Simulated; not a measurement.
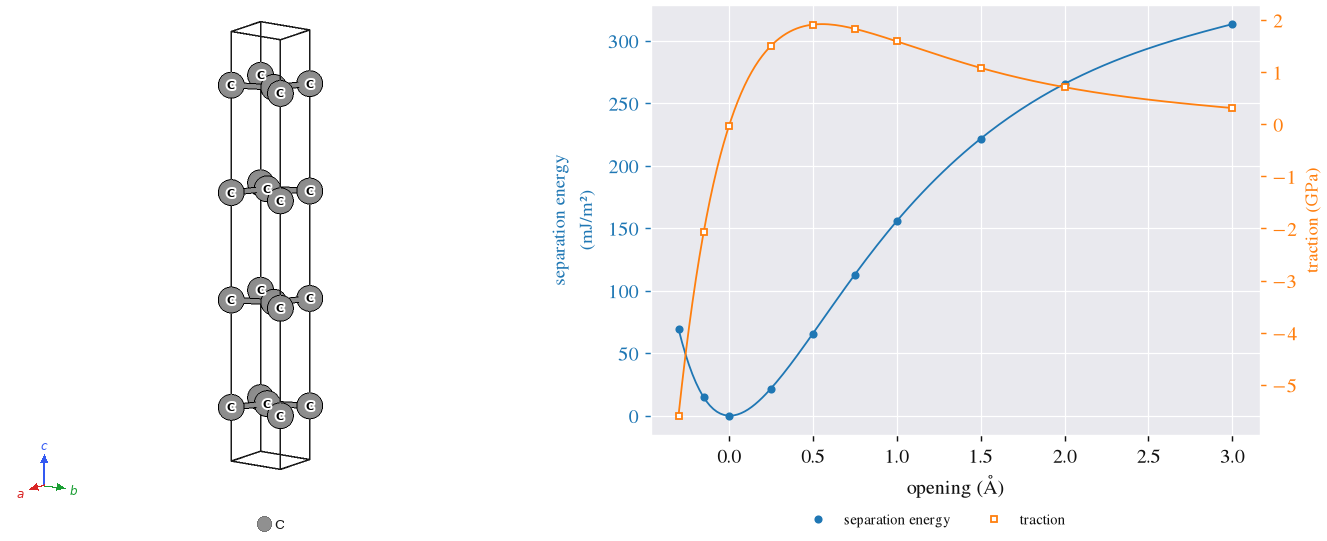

The figure shows the separation energy and traction against opening for C, space group P6_3/mmc (No. 194). The cell is drawn beside the plot.

The given structure:
```xyz
8
Lattice="-1.2325 -2.1347 0.0000 1.2325 -2.1347 0.0000 0.0000 0.0000 13.4769" Properties=species:S:1:pos:R:3 pbc="T T T"
C     0.0000   -4.2695   11.7916
C     0.0000   -4.2695    5.0532
C     0.0000    0.0000    1.6839
C     0.0000    0.0000    8.4224
C     0.0000   -2.8463   11.7916
C     0.0000   -2.8463    5.0532
C     0.0000   -1.4232    1.6839
C     0.0000   -1.4232    8.4224
```

Computed with an electronic-structure code: rigid opening of a crystal across a plane by lengthening cell vector c along the normal, one cut a cell, unrelaxed, by plane-wave density functional theory with PAW datasets, free energies less that of the undisturbed cell; scalar-relativistic. Level: PBE with D3(BJ), no spin polarisation.

wave cutoff 420 eV; k mesh 22×22×4; occupations Gaussian; smearing width 0.15 eV; k shift (0, 0, 0) (mesh steps); start relaxed; height of the cut 0 (fraction of cell vector c).

Does the undistorted structure sit at the bottom of the curve?

Answer. Yes: the energy rises on both sides of the starting structure, which is therefore a minimum along this path.

How does the traction vary with opening?

Answer. It goes from −5.59 GPa at opening −0.30 Å to 0.31 GPa at 3.00 Å, not monotonically, with a high of 1.91 GPa at 0.50 Å.

Time and hardware: 10 of the runs behind this (PBE+D3(BJ) single point; inputs of 8 atoms) took 8.3 to 12 s of wall time each (median 9.2 s), on 2 threads of Arm Neoverse V1. Launch command: `dft run input.yaml --threads 2 --pin off --max-ram 5120MiB --backend cpu --events-out ev --progress --plain --runs-dir out`. The hosts were shared, so the times are rough. The program was a development build.
